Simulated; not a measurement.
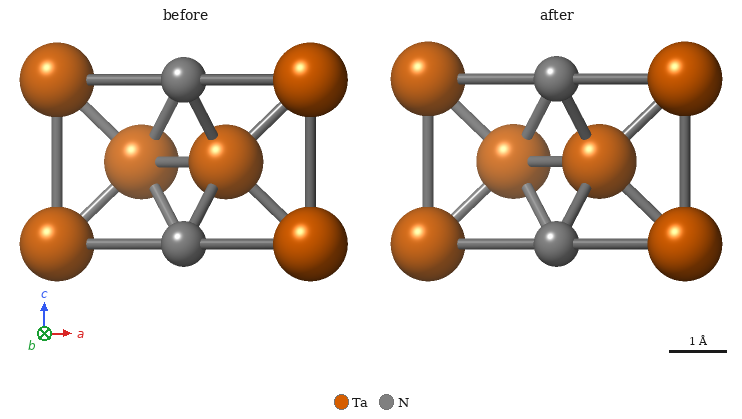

The structure of crystalline TaN (set up in P6/mmm) (coarse preliminary run) before (left) and after (right) a relaxation, at one scale.

A ball-and-stick model of the cell of the calculation, seen along the b axis.

Computed with an electronic-structure code, DFT PBE, scalar-relativistic, plane waves, PAW.

Input file:
```yaml
crystal:
  lattice:
    - [5.1849992558, 0.0, 0.0]
    - [-2.5924996279, 4.4903410741, 0.0]
    - [0.0, 0.0, 2.908]
  atoms:
    - { symbol: Ta, position: [0.0, 0.0, 0.0] }
    - { symbol: Ta, position: [0.3333333333, 0.6666666667, 0.5] }
    - { symbol: Ta, position: [0.6666666667, 0.3333333333, 0.5] }
    - { symbol: "N", position: [0.5, 0.0, 0.0] }
    - { symbol: "N", position: [0.5, 0.5, 0.0] }
    - { symbol: "N", position: [0.0, 0.5, 0.0] }
basis:
  ecutwfc: 420
kpoints:
  mp_grid: { grid: [6, 6, 8] }
hamiltonian:
  xc: pbe
scf:
  occupations: { method: gaussian, width: 0.1 }
output:
  forces: true
  stress: true
  eigenvalues: true
relax:
  adjacent_minimum: "off"
  f_tol: 0.05
  max_steps: 80
  cell: { stress_tol: 0.5 }
```

Launched with:
```bash
dft run input.yaml --threads 4 --pin off --max-ram 10240MiB --backend cpu --events-out ev --progress --plain --runs-dir out
```

Summarise the run.

The atoms keep their places relative to the cell (all moves are under 0.005 Å). The drawn cell changes as follows: a = b 5.185 → 5.257 Å (+1.4 %), c 2.908 → 2.925 Å (+0.6 %); the volume changes by +3.4 %. Among the contacts that change: Ta2–Ta3 2.994 → 3.035 Å, Ta1–Ta2 3.328 → 3.369 Å, Ta1–N4 2.592 → 2.629 Å, Ta2–N4 2.087 → 2.108 Å. The space group stays P6/mmm (No. 191). After 3 accepted moves (4 points after the start) the energy has fallen by 73.4 meV per cell of the calculation. All forces vanish by symmetry, so only the cell relaxes. The pressure goes from 10.35 to 0.17 GPa. At 1 point the geometry stayed and the basis and grid were re-selected for the new cell (energy shift of 8.1 meV per cell of the calculation at most each time).
